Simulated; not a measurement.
## Single-point calculation of Ta

- system: Ta (I4/mmm, 2 atoms in the cell)
- method: DFT r2SCAN, scalar-relativistic, plane waves, PAW, no spin polarisation

The structure derives from a Materials Project entry. It belongs to a series of runs on one base structure; here: strain along c alone, the other axes held, atoms relaxed: +4.0 %. Figures and captions count atoms from 1; the log counts them from 0 in places.

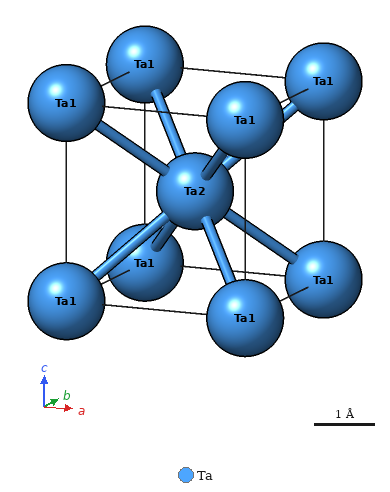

Figure 1. The structure (ball-and-stick view of the cell of the calculation, seen slightly off an axis; atoms are numbered from 1 in the order of the input). An atom can appear more than once, as a periodic image. Near neighbours in the periodic cell (some may lie outside the picture): Ta has 8 Ta at 2.90 Å.

## Summary

| quantity | value |
| --- | --- |
| outcome | converged |
| space group (tolerance 0.01 Å) | I4/mmm (139) |
| electrons treated | 26 |
| free energy | −19888.5991 eV |
| Fermi energy | 17.631 eV |
| gap on the k-point mesh | none (metallic) |
| pressure | −7.14 GPa |
| largest force (length of the vector) | under 0.001 eV/Å |
| hardware | 1 thread of AMD EPYC (Zen 3), 189 GiB of memory available, shared host |
| wall time | 73 s |
| peak memory | 0.59 GiB |

## Remarks

Spin–orbit coupling is left out, which matters for Ta. The cell is under a tension of 7.1 GPa at this level, so it is not at its volume of zero pressure.

## Input file
```yaml
crystal:
  lattice:
    - [3.3046647258, 0.0, 0.0]
    - [0.0, 3.3046647258, 0.0]
    - [0.0, 0.0, 3.4368513148]
  atoms:
    - { symbol: Ta, position: [0.0, 0.0, 0.0] }
    - { symbol: Ta, position: [0.5, 0.5, 0.5] }
basis:
  ecutwfc: 500
kpoints:
  mp_grid: { grid: [16, 16, 16] }
hamiltonian:
  xc: r2scan
scf:
  occupations: { method: gaussian, width: 0.1 }
output:
  forces: true
  stress: true
  eigenvalues: true
  write_density: true
  write_potential: true
  elf: true
  volumetric_format: npy
```

Run as:
```bash
dft run input.yaml --threads 1 --pin off --max-ram 2560MiB --backend cpu --events-out ev --progress --plain --runs-dir out
```

## Output
```
Engine: dft, x86_64-unknown-linux-gnu
Pseudopotentials: kind: paw
Pseudopotential: Ta, paw, valence charge 13, recommended cutoff 500 eV (meta_gga), Ta.paw
Functional definition: r2SCAN
  parameter k0 = 0.174
  parameter k1 = 0.065
  parameter a1 = 4.9479
  exchange = r2scan_x(k0 = k0, k1 = k1, a1 = a1)
  correlation = r2scan_c
Crystal: 2 atoms, lattice volume = 37.533 Å³
Basis set: ecut = 500 eV, 957 PW (Γ), exchange–correlation on 100×100×108 points (64 copies of the dense FFT grid, shifted against one another)
Bands: 17, of which v1, the nominal top of the filled ones, is band 13 counted from 1 (12 counted from 0)
Symmetry: 32 space group operations
Space group: I4/mmm (ITA 139), of the structure as read, at distance tolerance 3.3e-5 Å
k-points: 405 of 4096
Non-local potential: Ta, projectors of the file, l = 0: 3, l = 1: 2, l = 2: 2, l = 3: 1
PAW form: soft (Blöchl's): semilocal exchange-correlation on the pseudo side does not see the compensation charge
PAW frozen core: Ta, regenerated for the run's functional (the file was generated under x = pbe(κ = 0.804, μ = 0.2195149727645171), c = pbe(β = 0.06672455060314922))
PAW one-centre angular grid: Ta, 590 points (default); XC on 160 Gauss nodes
Initial density: superposition of atomic densities (neutral atoms: chi_scale 0, normalization atom), corrected by the library's trained network
Initial wavefunctions: pseudopotential atomic-orbital guess
Functional: x = r2scan, c = r2scan; τ floored in thin density (d = 2e-4 eV/Å³)
SCF iter   1: F=—  HF=-19888.567761 eV  |F-HF|=—  |Δ(HF+E_count)|=         —  Δρ=5.96e-3  dr2=3.52e-3  dr2_τ=2.78e-2  ethr=1.77e-3  ⟨swp⟩=5.3  Hψ=33213  notcnv=0
preconditioner: auto → none  [metal: Δε(μ)=0.004 eV  Ē_g=5.055 eV  σ=0.100 eV  W_gap=0.02  n_scr=6 (ndim 8)  ℏωp=19.2 eV  f_vac=0.000  D(μ)=2.54/eV (n_scr^D=26)  sad-step TF]
SCF iter   2: F=—  HF=-19888.597111 eV  |F-HF|=—  |Δ(HF+E_count)|=   2.94e-2  Δρ=3.96e-3  dr2=1.93e-3  dr2_τ=5.80e-4  ethr=1.35e-5  ⟨swp⟩=2.0  Hψ=14503  notcnv=0
SCF iter   3: F=—  HF=-19888.599119 eV  |F-HF|=—  |Δ(HF+E_count)|=   2.01e-3  Δρ=3.84e-4  dr2=3.66e-5  dr2_τ=2.56e-5  ethr=7.43e-6  ⟨swp⟩=2.1  Hψ=11103  notcnv=0
SCF iter   4: F=—  HF=-19888.599131 eV  |F-HF|=—  |Δ(HF+E_count)|=   1.14e-5  Δρ=2.21e-4  dr2=5.47e-6  dr2_τ=2.41e-6  ethr=1.41e-7  ⟨swp⟩=2.4  Hψ=11439  notcnv=0
SCF iter   5: F=—  HF=-19888.599136 eV  |F-HF|=—  |Δ(HF+E_count)|=   5.18e-6  Δρ=2.97e-5  dr2=2.13e-7  dr2_τ=6.96e-8  ethr=2.10e-8  ⟨swp⟩=3.0  Hψ=12406  notcnv=0
SCF iter   6: F=-19888.599136 eV  HF=-19888.599136 eV  |F-HF|=1.85e-8  |Δ(HF+E_count)|=   3.52e-8  Δρ=1.17e-5  dr2=2.20e-8  dr2_τ=4.91e-9  ethr=3.85e-10  ⟨swp⟩=9.3  Hψ=42452  notcnv=0
SCF 1 converged in 6 iterations: F = -19888.599136 eV  dr2 = 2.20e-8
  greatest PAW one-centre occupation: 0.998 electrons in one spin orbital (limit 2), on the Ta atom at site 1 (counted from 0), in its partial waves of l = 0
```

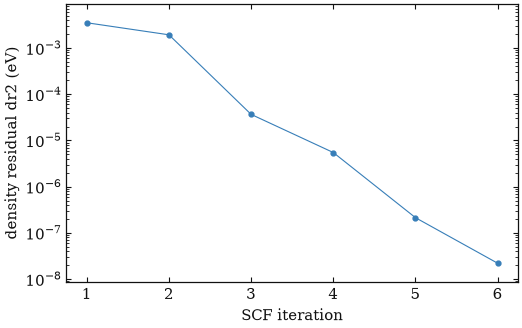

Figure 2. Convergence of the self-consistent field: density residual dr2 against the SCF iteration. The residual falls at every step.

```
SCF converged after 6 iterations
Free energy (F): -19888.599136 eV
Harris-Foulkes:  -19888.599136 eV  (|F-HF|=1.85e-8)
Internal energy: -19888.586545 eV  (E = F + TS)
E sigma→0 (E₀):  -19888.592840 eV
Entropy (-TS):   -0.012591 eV (-6.296 meV/atom)
Fermi energy:    17.630522 eV
--- Per-component energies (eV) ---
  E_band       = -256.131576
  E_kinetic    = 730.903976
  E_local      = -1141.920882  (includes V_loc(G=0)·N_el)
  E_nonlocal   = 29.034212
  E_hartree    = 393.185802
  E_xc         = -407.758674
  E_vxc        = -442.547486  (∫ρ·V_xc dr)
  E_paw        = -16845.471157  (= ΣΔE_a)
  E_vpaw       = -240.291465  (= ΣTr[D̂ρ^β])
  E_aug_tail   = 0.000160  (compensation charges beyond the density's cutoff)
  E_vtau       = 22.318107  (kinetic-family band-sum trace: ∫τ·v_τ [+ j·A + Jᵃ·Aᵃ] dr)
  E_ewald      = -2645.047422
  E_core_change = -1.512561  (= ΣΔE_core)
  E_smearing   = -0.012591  (= −TS)
  E_closure    = 0.000000  (closes the sum)
  Σ components = -19888.599136   (vs F -19888.599136, Δ=0.00e0)
--- Forces (eV/Å), atoms counted from 1 ---
  atom   1  Ta     0.00000000    -0.00000000    -0.00000000
  atom   2  Ta     0.00000000    -0.00000000    -0.00000000
  max |Σ_I F_I| component: 1.79e-29 eV/Å
--- Stress (GPa, compression-positive) ---
       -5.946846       0.000000       0.000000
        0.000000      -5.946846      -0.000000
        0.000000      -0.000000      -9.533235
  P = ⅓ Tr σ = -7.1423 GPa (-71.423 kbar)
--- Band table (eV; the first three rows and the last of 405) ---
  k-point 0: bands = ["-51.3911", "-51.2075", "-17.5157", "-17.4258", "-17.4258", "-16.7091", "-16.7041", "-16.7041", "9.4942", "13.8852", "13.9932", "18.3177", "18.3177", "18.8181", "21.4587", "22.1294", "24.3254"]
  k-point 1: bands = ["-51.3892", "-51.2091", "-17.5138", "-17.4188", "-17.4188", "-16.7233", "-16.7109", "-16.7109", "9.5764", "13.9403", "14.0383", "18.3147", "18.3147", "18.8564", "21.3161", "22.1627", "23.9621"]
  k-point 2: bands = ["-51.3835", "-51.2138", "-17.5078", "-17.3979", "-17.3979", "-16.7648", "-16.7310", "-16.7310", "9.8197", "14.0942", "14.1733", "18.3102", "18.3102", "18.9710", "20.9182", "22.2568", "23.0841"]
  k-point 404: bands = ["-51.2778", "-51.2778", "-17.2594", "-17.2594", "-17.2594", "-17.2594", "-17.2289", "-17.2289", "16.1803", "16.1803", "16.3893", "16.3893", "16.3893", "16.3893", "22.6082", "22.6082", "23.0209"]
```

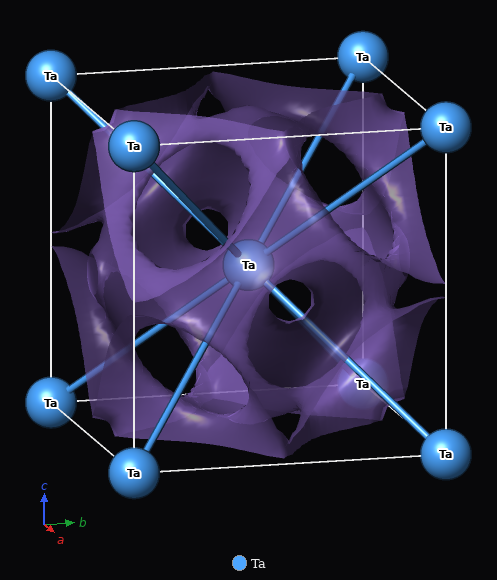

Figure 3. Isosurface of the electron localisation function at 0.45 (purple), seen slightly off an axis. Only the valence region is drawn (cores and ρ < 0.01 e/Å³ removed). Sticks mark near contacts. The outline is the cell set on symmetry axes. The ELF exceeds this value in one network that runs through the whole crystal, counted in one cell of 2 atoms. Profiles from the grid: Ta–Ta (2.90 Å): the ELF is about 0.30 at the midpoint (no localised pair between them). The fields are those of the smooth PAW valence density.

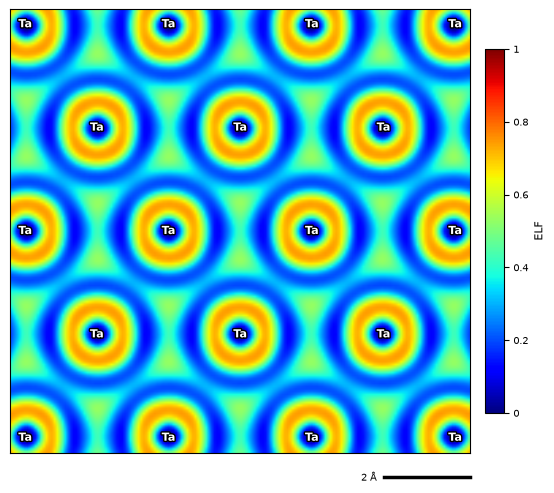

Figure 4. Electron localisation function on the (011) plane of the conventional cell. The section cuts through Ta sites. Ta–Ta (2.90 Å): the ELF is about 0.30 at the midpoint; no shared electron pair. The ELF has a maximum of about 0.55 in the space between the atoms. The strong features right at Ta lie inside the PAW spheres (semicore, d or f shells) and say nothing about bonding.
